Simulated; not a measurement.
## Electronic structure of Ni in real space

Input file:

```
crystal:
  lattice:
    - [-1.38371547, 1.5652589397, 1.38371547]
    - [1.38371547, -1.5652589397, 1.38371547]
    - [1.38371547, 1.5652589397, -1.38371547]
  atoms:
    - { symbol: Ni, position: [0.0, 0.0, 0.0], spin: 0.78 }
basis:
  ecutwfc: 500
kpoints:
  mp_grid: { grid: [24, 24, 24] }
hamiltonian:
  xc: r2scan
scf:
  occupations: { method: gaussian, width: 0.15 }
output:
  forces: true
  stress: true
  eigenvalues: true
  populations: true
  write_density: true
  write_potential: true
  elf: true
  volumetric_format: npy
magnetization:
  spin_polarized: true
```

Launched as:

```sh
dft run input.yaml --threads 1 --pin off --max-ram 2560MiB --backend cpu --events-out ev --progress --plain --runs-dir out
```

Below, planes, directions and counts refer to the conventional cell (a = 2.77 Å, b = 2.77 Å, c = 3.13 Å, α = 90.00°, β = 90.00°, γ = 90.00°).

Space group I4/mmm; a structure from a database of computed crystals, not necessarily the ambient phase; changed on purpose from its base cell (strain +0.1312 x Voigt [0, 1, 0, 0, 0, 0], atoms carried along); computed pressure about −20 GPa in this cell; spin-polarised.

Level of theory: DFT r2SCAN, scalar-relativistic, plane waves, PAW.

Core electrons are frozen (PAW), and the valence fields are smoothed inside the atomic spheres.

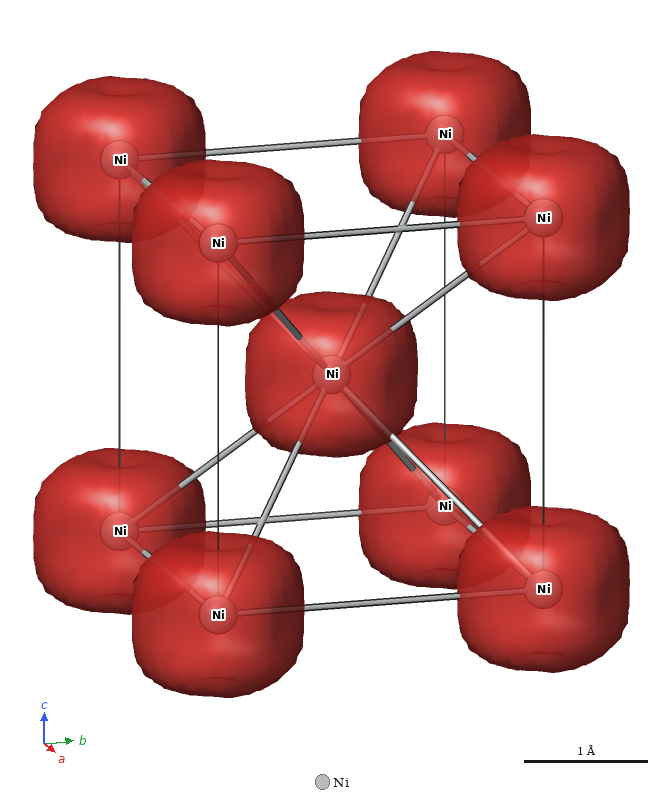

Figure 1. Isosurface of the magnetisation density (up minus down) at +0.1 e/Å³ (red), seen slightly off an axis. Sticks mark near contacts.

**Describe the spin distribution.**

The largest spin moments sit on Ni: +0.8 μB (×2) in one cell of 2 atoms: parallel main moments, as the calculation's own cell holds one site of this kind. The cell of the calculation (1 atoms) carries 0.8 μB of net spin moment.

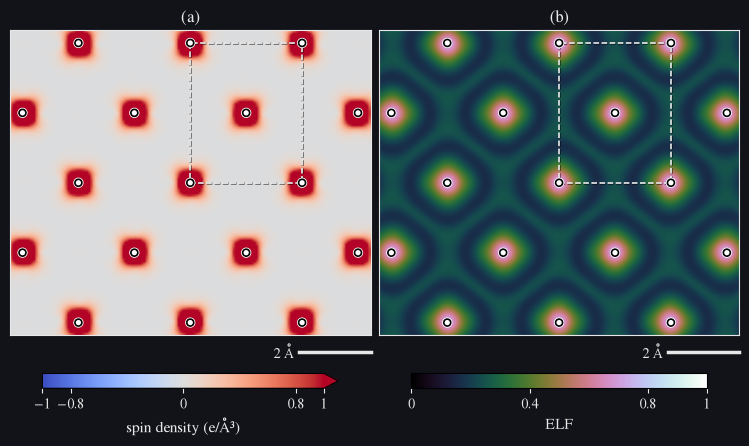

Figure 2. (a) spin density (up minus down); (b) ELF on the (11̄0) plane of the conventional cell. Circles mark the nuclei in the plane (Ni).

**What does the map show?**

Atoms in the plane: Ni. Ni–Ni (2.51 Å): the ELF is about 0.25 at the midpoint: no localised pair shows between them. The features right at Ni lie inside the PAW spheres, where the map follows smoothed inner orbitals and isn't to be read closely.

**Metal or insulator at this level of theory?**

It is metallic or semimetallic at this level of theory: no gap opens.

Timing: the r2SCAN single point behind this needed 64 s on one thread of Intel Xeon 6975P-C (Granite Rapids), with a peak memory of 0.71 GiB. The host was shared with other jobs. The program was a development build.
